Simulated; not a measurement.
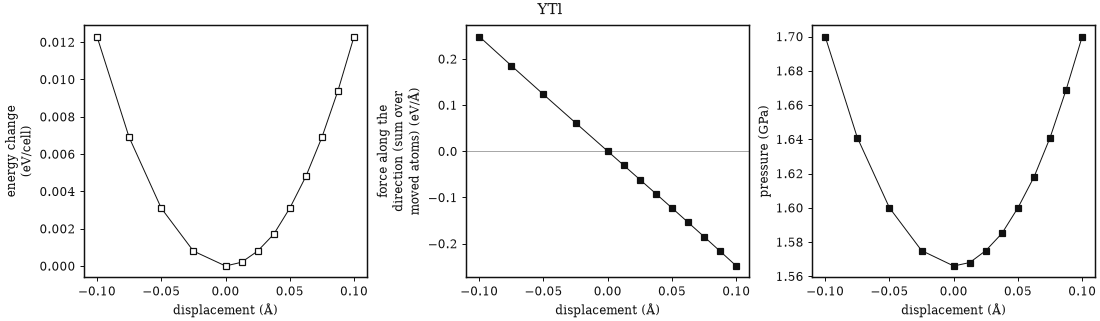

Energy change, force along the direction (sum over moved atoms) and pressure against displacement for YTl, space group Pm-3m (No. 221).

The points at displacement −0.075, −0.025, 0.05 and 0.1 follow from computed ones by symmetry.

The energy change is 0.0123 eV/cell at displacement −0.1000 Å and 0.0123 eV/cell at 0.1000 Å; the lowest computed point is at displacement 0.0000 Å (0.0000 eV/cell), in a single well. The force along the direction (sum over moved atoms) falls from 0.2485 eV/Å at displacement −0.1000 Å to −0.2485 eV/Å at 0.1000 Å, and changes sign near 0.000 Å. The pressure goes from 1.700 GPa at displacement −0.1000 Å to 1.700 GPa at 0.1000 Å, not monotonically, with a low of 1.566 GPa at 0.0000 Å. The harmonic force constant k (E = k x²/2 near the start) is 2.45 eV/Å².

Method: all atoms of one element of a crystal moved along a line, all else fixed, by plane-wave density functional theory with PAW datasets, free energies less that of the undisturbed cell, pressure positive in compression; scalar-relativistic. Level: r2SCAN, no spin polarisation.

- wave cutoff: 500 eV
- k mesh: 12×12×12
- occupations: Gaussian
- smearing width: 0.15 eV
- k shift: (0, 0, 0) (mesh steps)
- start: as given
- moved element: Tl
- direction: (−1, 0, 0) (Cartesian unit vector)

The given structure:
```xyz
2
Lattice="3.7510 0.0000 0.0000 0.0000 3.7510 0.0000 0.0000 0.0000 3.7510" Properties=species:S:1:pos:R:3 pbc="T T T"
Y     1.8755    1.8755    1.8755
Tl    0.0000    0.0000    0.0000
```

Note: reference crystal is not relaxed.

Time and hardware: 9 of the runs behind this (r2SCAN single point; inputs of 2 atoms) took 14 to 52 s of wall time each (median 38 s), on one thread of Arm Neoverse V2. Launch command: `dft run input.yaml --threads 1 --pin off --max-ram 2560MiB --backend cpu --events-out ev --progress --plain --runs-dir out`. The hosts were shared with other jobs. The program was a development build.
